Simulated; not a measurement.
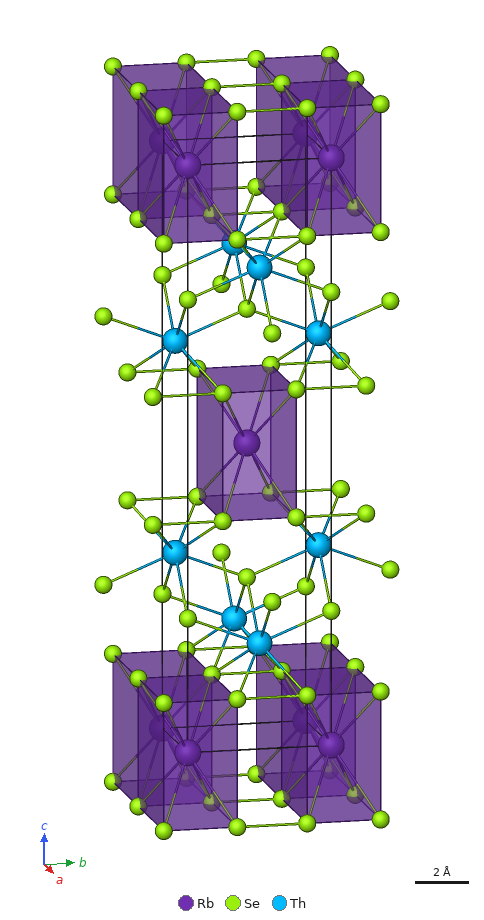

Crystal structure, polyhedral style, seen slightly off an axis. The lines enclose the conventional unit cell; boundary atoms appear with their images. Some atoms of the next cells are drawn as well.

RbTh$_{2}$Se$_{6}$, space group Immm (No. 71), a = 4.253 Å, b = 5.616 Å, c = 22.991 Å, α = 90.00°, β = 90.00°, γ = 90.00°. The initial geometry was a structure listed in the Materials Project. Earlier steps of the study may have refined or changed the cell and positions. It went into a calculation with the program.

This one geometry was computed with an electronic-structure code (DFT, plane waves, PAW) at three levels of theory: PBE, LDA and PBEsol.

**Which level gives the highest pressure at this volume, and what does that say about its equilibrium volume?**

Highest: PBE (0.0 GPa), which points to the largest equilibrium volume. Lowest, with the smallest volume: LDA (-3.9 GPa). Levels within 0.5 GPa of each other can't be told apart.

**How does the band gap change with the level of theory?**

All levels give a metal.

**Collect the results in a table.**

| level | cutoff (eV) | k-mesh of the run's cell | gap (eV) | pressure (GPa) |
| --- | --- | --- | --- | --- |
| PBE | 420 | 8×8×8 | metal | 0.0 |
| LDA | 420 | 8×8×8 | metal | -3.9 |
| PBEsol | 420 | 8×8×8 | metal | -2.5 |

Gaps are taken on the k-mesh, the band path or extra points of each run.

Wall-clock times with 9 atoms in the input: LDA single point, 50 s; PBEsol single point, 52 s; PBE single point, 3.5 min. They ran on 4 threads of Intel Xeon Platinum 8259CL (Skylake/Cascade Lake). Launch command: `dft run input.yaml --threads 4 --pin off --max-ram 6144MiB --backend cpu --events-out ev --progress --plain --runs-dir out`. Each time covers all that its run computed. The hosts were shared with other jobs. The program was a development build.
